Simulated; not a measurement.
Input

```
crystal:
  lattice:
    - [0.0, 4.3679116212, 4.3679116212]
    - [4.3679116212, 0.0, 4.3679116212]
    - [4.3679116212, 4.3679116212, 0.0]
  atoms:
    - { symbol: Cd, position: [0.75, 0.75, 0.75] }
    - { symbol: Cd, position: [0.5, 0.5, 0.5] }
    - { symbol: Fe, position: [0.125, 0.125, 0.625], spin: 4.4 }
    - { symbol: Fe, position: [0.125, 0.625, 0.125], spin: 4.4 }
    - { symbol: Fe, position: [0.625, 0.125, 0.125], spin: 4.4 }
    - { symbol: Fe, position: [0.125, 0.125, 0.125], spin: 4.4 }
    - { symbol: O, position: [0.35782257, 0.35782257, 0.35782257], spin: 0.31 }
    - { symbol: O, position: [0.32346771, 0.89217743, 0.89217743], spin: 0.31 }
    - { symbol: O, position: [0.89217743, 0.89217743, 0.32346771], spin: 0.31 }
    - { symbol: O, position: [0.89217743, 0.32346771, 0.89217743], spin: 0.31 }
    - { symbol: O, position: [0.35782257, 0.35782257, 0.92653229], spin: 0.31 }
    - { symbol: O, position: [0.35782257, 0.92653229, 0.35782257], spin: 0.31 }
    - { symbol: O, position: [0.89217743, 0.89217743, 0.89217743], spin: 0.31 }
    - { symbol: O, position: [0.92653229, 0.35782257, 0.35782257], spin: 0.31 }
basis:
  ecutwfc: 420
kpoints:
  mp_grid: { grid: [6, 6, 6] }
hamiltonian:
  xc: pbe
  hubbard: { sites: [{ species: Fe, l: d, u_eff: 5.3 }] }
scf:
  occupations: { method: gaussian, width: 0.02 }
output:
  forces: true
  stress: true
  eigenvalues: true
  populations: true
  write_density: true
  write_potential: true
  elf: true
  volumetric_format: npy
magnetization:
  spin_polarized: true
relax:
  adjacent_minimum: "off"
  f_tol: 0.005
  max_steps: 80
  cell: { stress_tol: 0.05 }
```

Command:

```sh
dft run input.yaml --threads 4 --pin off --max-ram 10240MiB --backend cpu --events-out ev --progress --plain --runs-dir out
```

Below, planes, directions and counts refer to the conventional cell (a = 8.85 Å, b = 8.85 Å, c = 8.85 Å, α = 90.00°, β = 90.00°, γ = 90.00°).

The fields are those of the relaxed geometry.

Space group Fd-3m; a structure from a database of computed crystals, not necessarily the ambient phase; the SCF solution may not be the lowest one; Hubbard U of 5.3 eV on Fe d only; the program warned that another magnetic order may lie lower; spin-polarised.

Computed with DFT PBE+U, scalar-relativistic, plane waves, PAW.

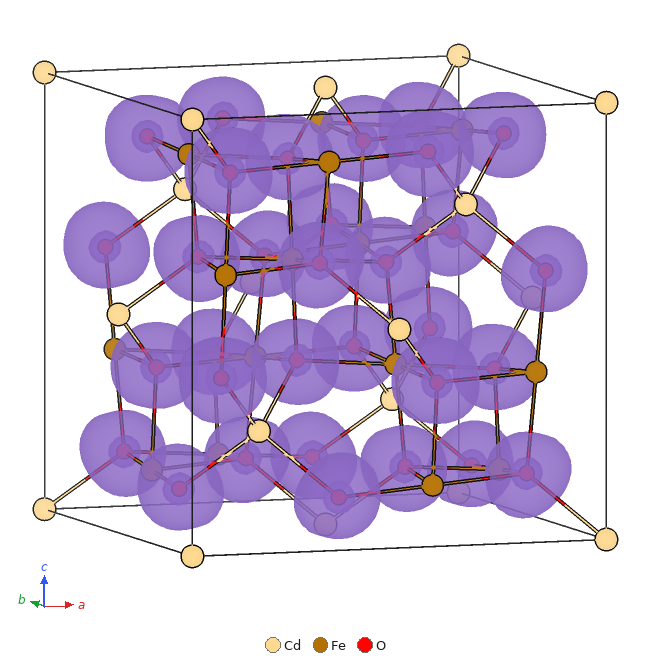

CdFe2O4. Isosurface of the ELF at 0.65 (purple), seen slightly off an axis. Core shells and regions of very low density are left out. Sticks mark near contacts.

Core electrons are frozen (PAW), and the valence fields are smoothed inside the atomic spheres.

**Identify the bonds, lone pairs and shells in this picture.**

The surface consists of 32 regions wrapped around O (the valence shell of each), counted in one cell of 56 atoms. Any copies at cell faces, edges or corners count once.

Values along the shortest contacts:
Fe–O (2.08 Å): the ELF peaks at about 0.85 in the valence shell of O, 0.6 Å from its nucleus, and is about 0.20 at the midpoint; no localised pair shows between them. Cd–O (2.18 Å): the ELF peaks at about 0.85 in the valence shell of O, 0.6 Å from its nucleus, and drops to about 0.10 between the two atoms: no localised pair shows between them.

Time and hardware: the PBE+U cell relaxation behind this (14 atoms in its input) took 2.2 min of wall time on 4 threads of Intel Xeon at 2.7 GHz, with a peak memory of 1.3 GiB. The host was shared, so the time is rough. The program was a development build.
